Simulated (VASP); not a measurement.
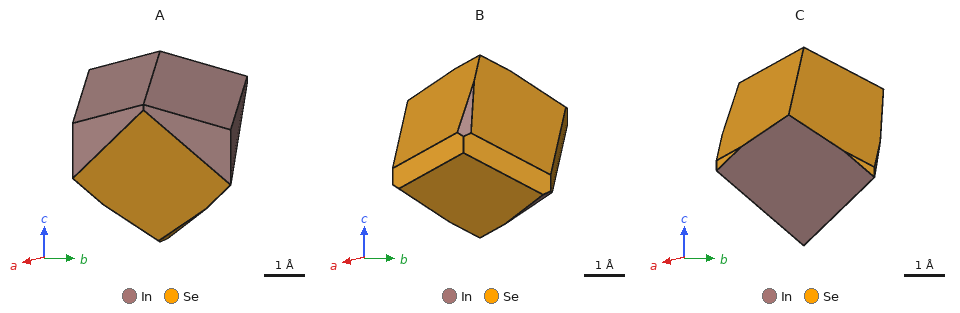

Computed Voronoi cells of the 3 sites of this structure, drawn to one scale and in one orientation; each face has the colour of the neighbour behind it.

In2Se3, space group R-3m:H (No. 166), a = 4.050 Å, b = 4.050 Å, c = 29.410 Å, α = 90.00°, β = 90.00°, γ = 120.00°

| site | Wyckoff | x | y | z |
| --- | --- | --- | --- | --- |
| In | 6c | 0.6667 | 0.3333 | 0.1113 |
| Se1 | 3a | 0.0000 | 0.0000 | 0.0000 |
| Se2 | 6c | 0.3333 | 0.6667 | 0.2657 |

Source: an entry of the Crystallography Open Database, as set up for an electronic-structure calculation.

Which cell belongs to which site?

A is In (12 faces above 1 % of the solid angle, 32.2 Å³, facing Se 59 %, In 41 %); B is Se1 (12 faces above 1 % of the solid angle, 28.2 Å³, mostly facing Se); C is Se2 (6 faces above 1 % of the solid angle, 23.4 Å³, facing In 57 %, Se 43 %).

Timing: the PBE single point behind this (5 atoms in its input) needed 26 min of wall time on one MPI rank of Intel Xeon Platinum 8488C (Sapphire Rapids). Launch command: `mpirun -np 1 vasp_std > vasp.out`. The host was shared, so the time is rough.
